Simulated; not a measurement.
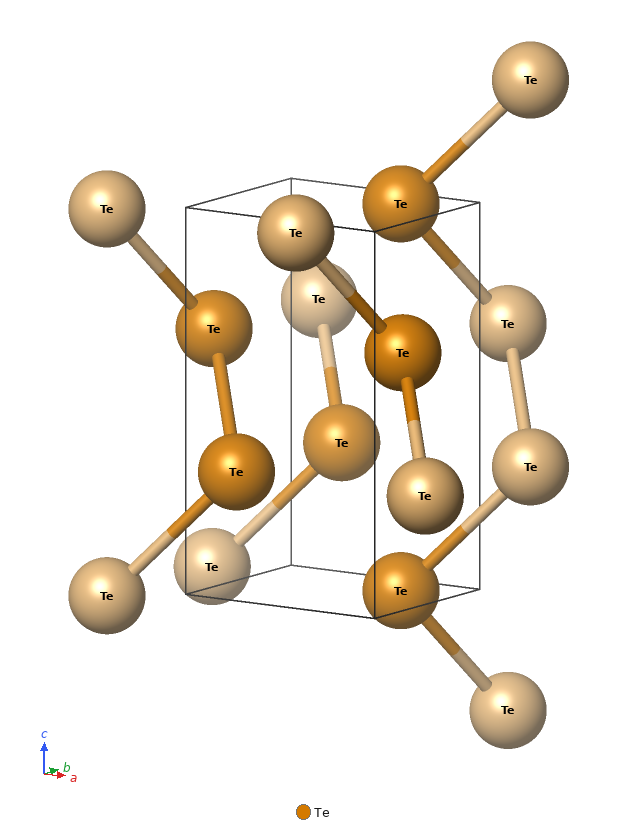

The figure gives a ball-and-stick picture of the atoms, viewed slightly off an axis. The conventional unit cell is drawn as a box. The first bonded neighbours in the surrounding cells are also shown, in fainter colours.

Te, space group P3_121 (No. 152), a = 4.471 Å, b = 4.471 Å, c = 5.837 Å, α = 90.00°, β = 90.00°, γ = 120.00°. Starting structure: a structure listed in the Materials Project. The cell was then strained or its atoms displaced on purpose. It went into a calculation with the program.

This one geometry was computed with an electronic-structure code (DFT, plane waves, PAW) at three levels of theory: HSE06, PBE and r2SCAN.

### Which level gives the highest pressure at this volume, and what does that say about its equilibrium volume?

Highest: PBE (2.2 GPa), which points to the largest equilibrium volume. Lowest, with the smallest volume: HSE06 (0.5 GPa). Levels within 0.5 GPa of each other can't be told apart.

### How does the band gap change with the level of theory?

PBE: a gap of 0.26 eV, indirect; r2SCAN: a gap of 0.44 eV, indirect; HSE06: a gap of 0.71 eV, indirect.

### Collect the results in a table.

| level | cutoff (eV) | k-mesh of the run's cell | gap (eV) | pressure (GPa) |
| --- | --- | --- | --- | --- |
| HSE06 | 420 | 6×6×4 | 0.71 | 0.5 |
| PBE | 420 | 6×6×4 | 0.26 | 2.2 |
| r2SCAN | 500 | 6×6×4 | 0.44 | 1.7 |

Gaps are taken on the k-mesh, the band path or extra points of each run.

Wall time of the runs with 3 atoms in the input: PBE single point, 1.7 s; r2SCAN single point, 4.2 s; HSE06 single point, 82 s. They ran on 4 threads of Arm Neoverse V2. Launch command: `dft run input.yaml --threads 4 --pin off --max-ram 5529MiB --backend cpu --events-out ev --progress --plain --runs-dir out`. The times give a sense of scale, and aren't a controlled comparison. The hosts were shared, so the times are rough. The program was a development build.
